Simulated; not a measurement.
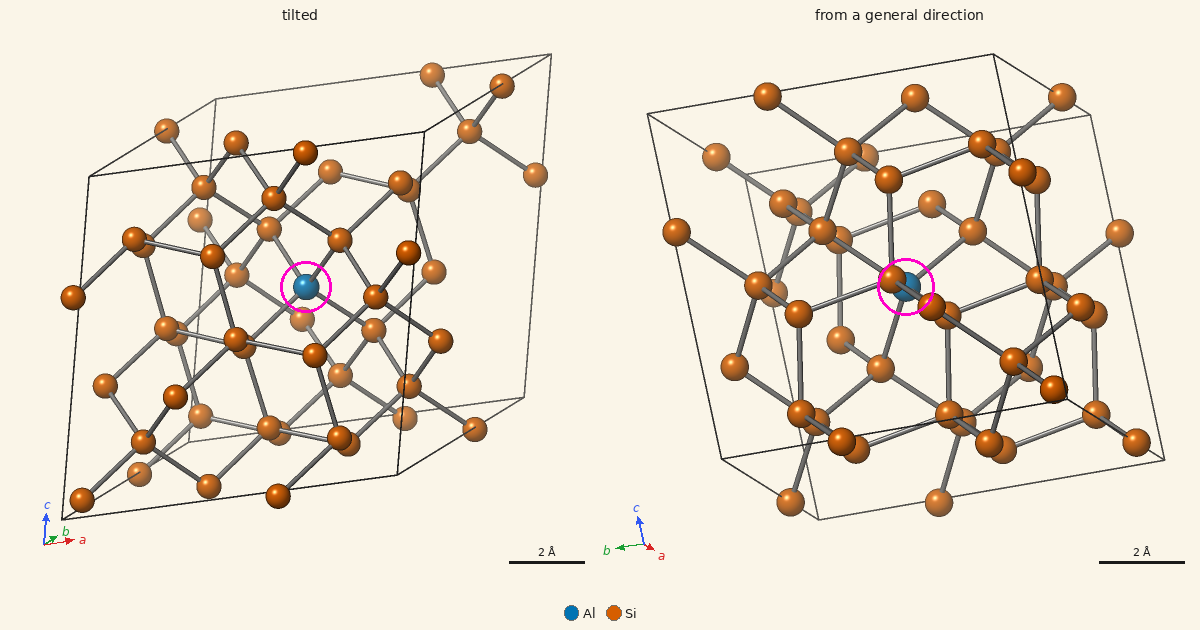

Structure drawing (ball-and-stick), viewed slightly off an axis and from a general direction. The edges of the supercell are marked. The host is Si, in a cell of 36 sites, and the cell carries a charge of -1. A ring marks the defect's site.

How does this supercell depart from the perfect host?

Aluminium on a silicon site (a substitutional impurity). It is bonded to four Si in a tetrahedral arrangement at about 2.4 Å.

The atoms were relaxed in the host's cell with the program, DFT PBE, scalar-relativistic, plane waves, PAW.

Timing: the PBE relaxation behind this (36 atoms in its input) took 36 s of wall time on 4 threads of Arm Neoverse V2, with a peak memory of 1.7 GiB. The machine was shared, and the program was a development build.
